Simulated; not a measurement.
Given this structure:

```
CELL_PARAMETERS angstrom
2.87073 0.00000 0.00000
0.00000 2.92399 0.00000
0.00000 0.00000 5.06450
ATOMIC_POSITIONS crystal
Ta 0.50000 0.77565 0.33333
Ta 0.50000 0.22435 0.83333
N 0.00000 0.26105 0.50000
N 0.00000 0.73895 0.00000
```

**Say what kind of structure these coordinates give.**

Formula: TaN. Space group: Pmc2_1 (No. 26). Lattice: primitive orthorhombic. One cell contains 2 Ta, 2 N, 4 atoms in all. Ta bonds to eight Ta and six N (2.85 to 3.00 Å to Ta, 2.19 to 2.24 Å to N). The neighbours of N are six Ta in a trigonal prismatic arrangement at 2.19 to 2.24 Å. The bonds build a three-dimensional framework.

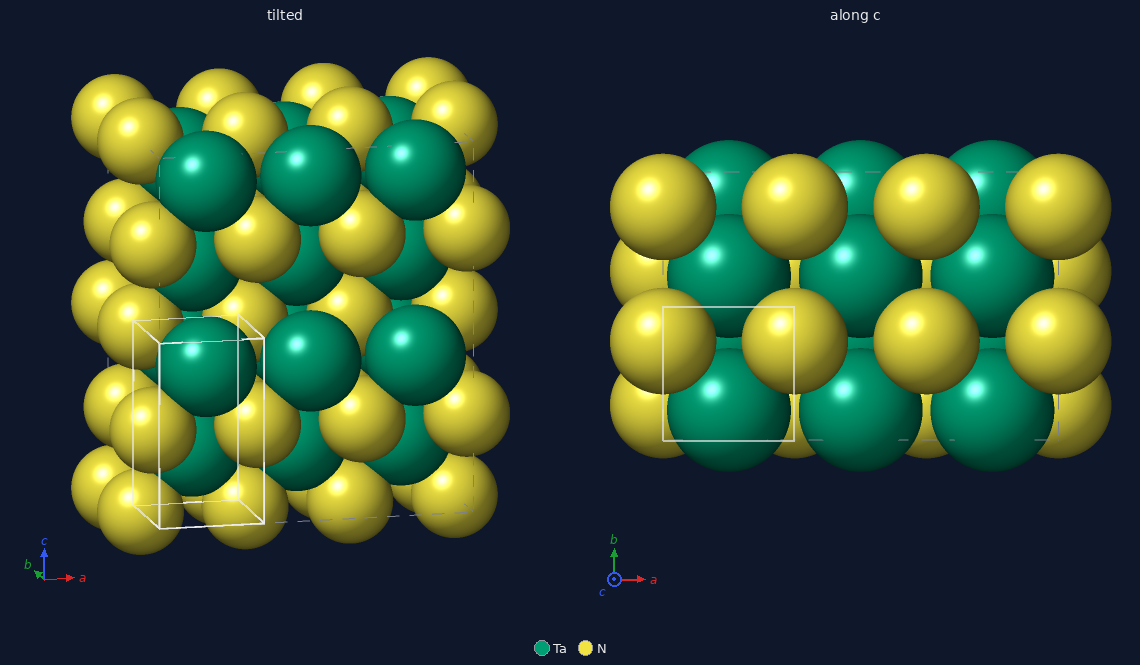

The figure gives a space-filling picture of the atoms, viewed slightly off an axis and along the c axis. Shown are 3×2×2 repeats of the conventional unit cell, one of them outlined in solid lines. Colours: tantalum teal, nitrogen yellow.

The cell started as a structure as deposited in the Crystallography Open Database. The cell was then strained or its atoms displaced on purpose. The program was used for an electronic-structure calculation on it.

At this level of theory the run's own cell isn't at rest (force components up to 1.6 eV/Å), so its distances can differ from those at equilibrium, the more so the softer the solid.

The PBEsol single point behind this (4 atoms in its input) needed 20 s of wall time on 2 threads of AMD EPYC 7R43 (Zen 3), with a peak memory of 1 GiB. Launch command: `dft run input.yaml --threads 2 --pin off --max-ram 5120MiB --backend cpu --events-out ev --progress --plain --runs-dir out`. The host was shared, and the program was a development build.
